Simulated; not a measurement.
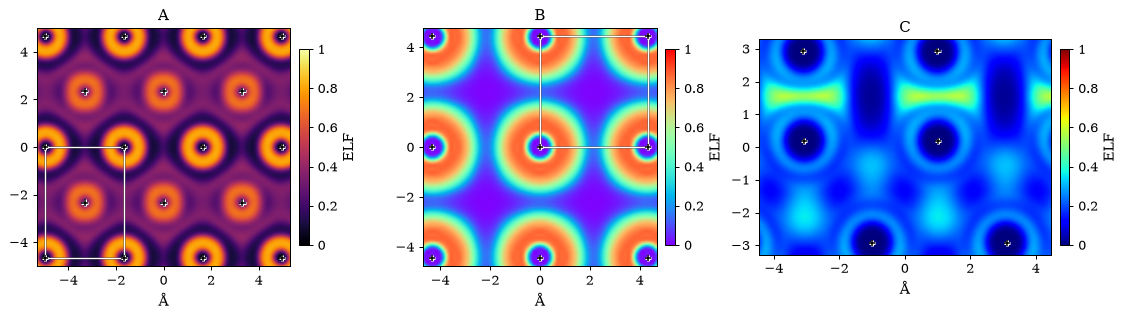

The ELF of 3 systems, each on a plane through atoms (crosses mark nuclei in the plane).

Level of theory: DFT, PBEsol, PAW with the program's default frozen-core files, scalar-relativistic.

System 1: P, the (010) plane of the conventional cell. Space group P4/mmm; computed pressure about −3 GPa in this cell; computed without spin polarisation.

```
P
1.0
     4.32913    0.00000    0.00000
     0.00000    4.32913    0.00000
     0.00000    0.00000    4.43561
P
1
Direct
  0.00000 0.00000 0.00000
```

System 2: ZrIr, the (101̄) plane of the conventional cell. Space group P4/mmm; changed on purpose from its base cell (zz strain of -1 %, PAW files); computed pressure about −7 GPa in this cell; computed without spin polarisation.

```xyz
2
Lattice="3.3180 0.0000 0.0000 0.0000 3.3180 0.0000 0.0000 0.0000 3.2848" Properties=species:S:1:pos:R:3 pbc="T T T"
Zr    1.6590    1.6590    1.6424
Ir    0.0000    0.0000    0.0000
```

System 3: InSe, the (010) plane of the conventional cell. Space group P-1; changed on purpose from its base cell (equal xy, yz and zx shear strains of -1 %, PAW files); not relaxed (largest force 0.8 eV/Å).

Question: Match each panel to its system.

Answer: Panel A is system 2, ZrIr: the plane holds Zr and Ir. Zr–Ir (2.86 Å): the ELF is about 0.30 at the midpoint (no shared electron pair shows on this line). Panel B is system 1, P: the plane holds P. P–P (4.33 Å): the ELF is about 0.15 at the midpoint (no localised pair shows between them). Panel C is system 3, InSe: the plane holds In. In–In (2.74 Å): the ELF reaches about 0.55 near the midpoint.

Timing: 3 timed runs behind this took 3.7 to 26 s of wall time each, on one thread of Intel Xeon Platinum 8375C (Ice Lake) or Intel Xeon Platinum 8488C (Sapphire Rapids). Launch command of the longest: `dft run input.yaml --threads 1 --pin off --max-ram 6144MiB --backend cpu --events-out ev --progress --plain --runs-dir out`. The hosts were shared, and the program was a development build.
